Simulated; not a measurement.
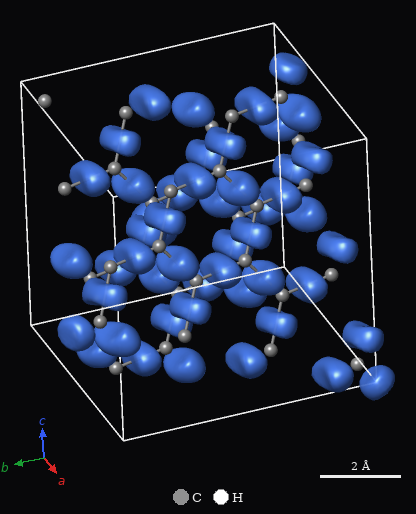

HC₃₂ (cell with a defect). Isosurface of the ELF at 0.75 (blue), seen at an oblique angle. Only the valence region is drawn (cores and ρ < 0.01 e/Å³ removed). Sticks mark near contacts.

Spin-polarised.

Level of theory: DFT PBE+D3(BJ), scalar-relativistic, plane waves, PAW.

In a PAW calculation such maps are meaningful between the atoms, not at the nuclei.

```xyz
33
Lattice="5.6710 0.0000 -3.4027 -2.8677 -4.9298 -3.3595 -2.8677 4.9298 -3.3595" Properties=species:S:1:pos:R:3 pbc="T T T"
C     0.6855    2.4606   -3.4027
C    -0.0513   -1.2352   -6.7067
C     2.0898    0.0011   -6.7183
C     0.6845    0.0010   -3.4070
C    -1.4469    1.2291   -3.3920
C     2.8136    1.2324   -3.4155
C     2.0852   -2.4627   -6.7310
C     0.6854   -2.4586   -3.4028
C    -1.4469   -1.2271   -3.3922
C     2.8136   -1.2301   -3.4153
C     4.9198    0.0012   -3.3707
C    -2.1827    0.0010   -6.7063
C    -1.4338   -3.6668   -3.3351
C    -0.0514    1.2374   -6.7063
C     2.0853    2.4649   -6.7305
C    -1.4336    3.6688   -3.3346
C    -0.7613   -2.4650   -6.7536
C     1.3775   -1.2372   -6.7084
C    -2.1615    0.0010   -3.3727
C     2.1050    0.0010   -3.4184
C    -0.0260    1.2309   -3.4056
C     1.3676   -3.7027   -6.7555
C    -2.1532   -2.4608   -3.3615
C    -0.7614    2.4672   -6.7532
C    -0.0260   -1.2290   -3.4059
C     1.3677    3.7049   -6.7553
C    -5.0287    0.0011   -6.3964
C    -0.7676    0.0011   -6.6957
C    -2.8978    1.2426   -6.7310
C     1.3774    1.2394   -6.7081
C    -2.1532    2.4630   -3.3611
C    -2.8977   -1.2405   -6.7306
H     0.6429    0.0014   -8.6800
```

What do the ELF domains correspond to?

The ELF exceeds this value in 48 regions between bonded C–C atoms (shared pairs) and one region around a hydrogen nucleus, counted in one cell of 33 atoms. Any copies at cell faces, edges or corners count once.

Values along some short contacts:
C–H (1.12 Å): the ELF climbs to about 1 towards the hydrogen, as it does in any bond to H; a covalent bond by its length. C–C (1.40 Å): the ELF peaks at about 0.95 between the atoms (localised, covalent bonding).

Does the calculation give a band gap?

It is gapped, with a Kohn–Sham gap of 0.26 eV on the k-point mesh (the band edges may lie off the mesh, which would make the gap smaller).

Run time: a run of the PBE+D3(BJ) relaxation behind this (33 atoms in its input) needed 69 s of wall time on 4 threads of Intel Xeon at 2.6 GHz (Ice Lake), with a peak memory of 0.93 GiB. Launch command: `dft run input.yaml --threads 4 --pin off --max-ram 8192MiB --backend cpu --events-out ev --progress --plain --runs-dir out`. The host was shared, so the time is rough. The program was a development build.
